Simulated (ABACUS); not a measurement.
**SiTe$_{2}$: 7 runs along one coordinate**

System: SiTe$_{2}$ (P-3m1, 3 atoms in the cell).
Method: Kohn-Sham DFT of a periodic cell, PBE, PseudoDojo NC SR 0.4.1 PBE standard, no spin polarisation (ABACUS 3.10.1).

The 7 runs differ only in the geometry, by an even scaling of the cell at fixed fractional positions. The structure derives from a Materials Project entry.

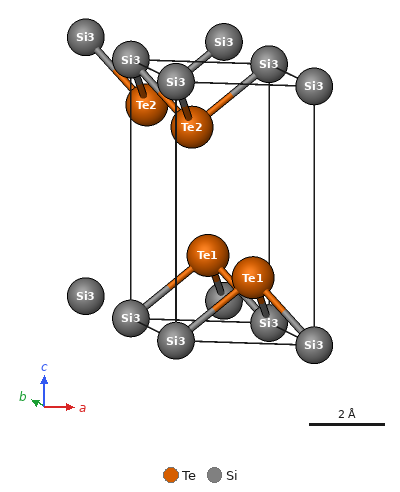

Figure 1. The structure of run 4 (ball-and-stick view of the cell of the calculation, repeated 1 × 2 × 1, seen slightly off an axis; atoms are numbered from 1 in the order of the input).

## Input of run 4
```
INPUT_PARAMETERS
suffix              SiTe2
calculation         scf
basis_type          lcao
pseudo_dir          ./
orbital_dir         ./
symmetry            1
dft_functional      pbe
ecutwfc             100
pseudo_rcut         10
nspin               1
nbands              22
ks_solver           genelpa
smearing_method     fd
smearing_sigma      0.00367493
scf_thr             1e-07
scf_nmax            100
mixing_type         broyden
mixing_beta         0.7
cal_force           1
cal_stress          1
out_mul             1
```

## File STRU of run 4
```
ATOMIC_SPECIES
Te 127.6000 Te.upf
Si 28.0850 Si.upf

NUMERICAL_ORBITAL
Te_confined-atom_8au_2s2p2d.orb
Si_confined-atom_7au_2s2p1d.orb

LATTICE_CONSTANT
1.8897261246

LATTICE_VECTORS
3.8004703723 0.0000000000 0.0000000000
-1.9002351861 3.2913038887 0.0000000000
0.0000000000 0.0000000000 7.0790864000

ATOMIC_POSITIONS
Direct

Te
0.0
2
0.6666666667 0.3333333333 0.2265916000 1 1 1
0.3333333333 0.6666666667 0.7734084000 1 1 1

Si
0.0
1
0.0000000000 0.0000000000 0.0000000000 1 1 1
```

## File KPT of run 4
```
K_POINTS
0
Gamma
8 8 4 0 0 0
```

Command:
```bash
OMP_NUM_THREADS=1 mpirun -np 4 abacus > log
```

Run 6 differs from it as follows:
```diff
-3.8004703723 0.0000000000 0.0000000000
--1.9002351861 3.2913038887 0.0000000000
-0.0000000000 0.0000000000 7.0790864000
+3.8504822966 0.0000000000 0.0000000000
+-1.9252411483 3.3346154857 0.0000000000
+0.0000000000 0.0000000000 7.1722429566
```

## Results, with one run withheld

| run | volume per atom (Å³) | free energy per atom, from the lowest run given (meV) | pressure (GPa) |
| --- | --- | --- | --- |
| 1 | 27.745 | 48.52 | 6.13 |
| 2 | 28.336 | 28.84 | 4.59 |
| 3 | 28.926 | 14.50 | 3.20 |
| 4 | 29.516 | 5.12 | 1.95 |
| 5 | 30.107 | 0.00 | 0.83 |
| 6 | 30.697 | ? | ? |
| 7 | 31.287 | 1.18 | −1.08 |

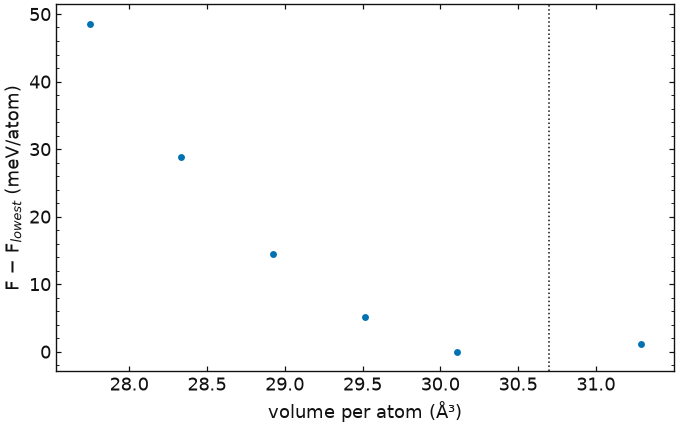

Figure 2. Free energy per atom of the runs given; the dotted line marks run 6.

What should run 6 give?

A cubic polynomial in V^(−2/3) (the Birch–Murnaghan form), fitted to the 6 runs given, misses them by at most 0.04 meV per atom. With x = V^(−2/3) − 0.10526 Å⁻², it reads F = 8.2899 + 6326 x + 1.0588e+06 x² + 2.4794e+06 x³ (meV per atom). At run 6 it gives −1.17 meV per atom, and the run itself gives −1.15. The slope of the fit gives a pressure −dF/dV of −0.18 GPa there, and the run prints −0.18 GPa. The fit has its minimum at 30.589 Å³ per atom, where V d²F/dV² gives 50.4 GPa. Cell shape and fractional positions are held, so this is the stiffness under even scaling; the relaxed bulk modulus wasn't computed and can be far lower in a crystal of layers, chains or molecules like this one.

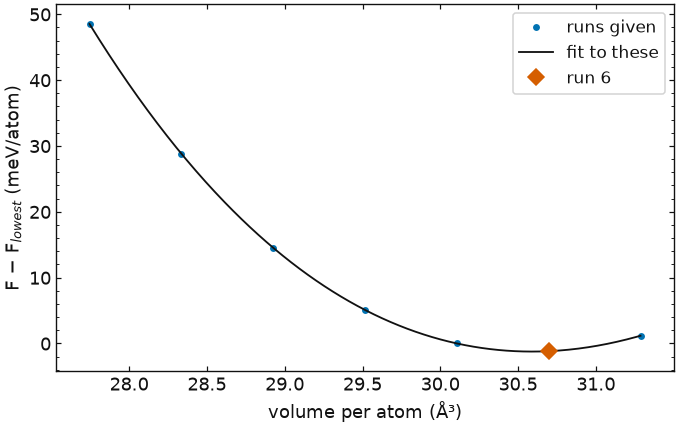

Figure 3. The fit and the withheld run.

## Some lines of the output (run 6)
```
[...]
 E_Fermi        0.5467782185         7.4392993135
 E_Fermi        0.5488091381         7.4669313927
 E_Fermi        0.5490976082         7.4708562300
 E_Fermi        0.5492082098         7.4723610416
 E_Fermi        0.5492456884         7.4728709637
 E_Fermi        0.5492547163         7.4729937950
 E_Fermi        0.5492567751         7.4730218058
 E_Fermi        0.5492567043         7.4730208433
 E_KS(sigma->0) -427.8637011064      -5821.3843024156
 E_Fermi        0.5492567045         7.4730208463
 final etot is -5821.3903998 eV
 EFERMI = 7.4730208463 eV
 TOTAL-PRESSURE: -1.767910 KBAR
 !FINAL_ETOT_IS -5821.3903997928673562 eV
```

Notes: Points of doubt noted for this run: home made orbitals.

Wall time of the runs with 3 atoms in the input: PBE equation of state (6 runs), 6.1 to 6.9 s each; PBE single point, 6.8 s. They ran on 4 MPI ranks of AMD EPYC 7B13 (Zen 3). The times give a sense of scale, and aren't a controlled comparison. The hosts were shared, so the times are rough.
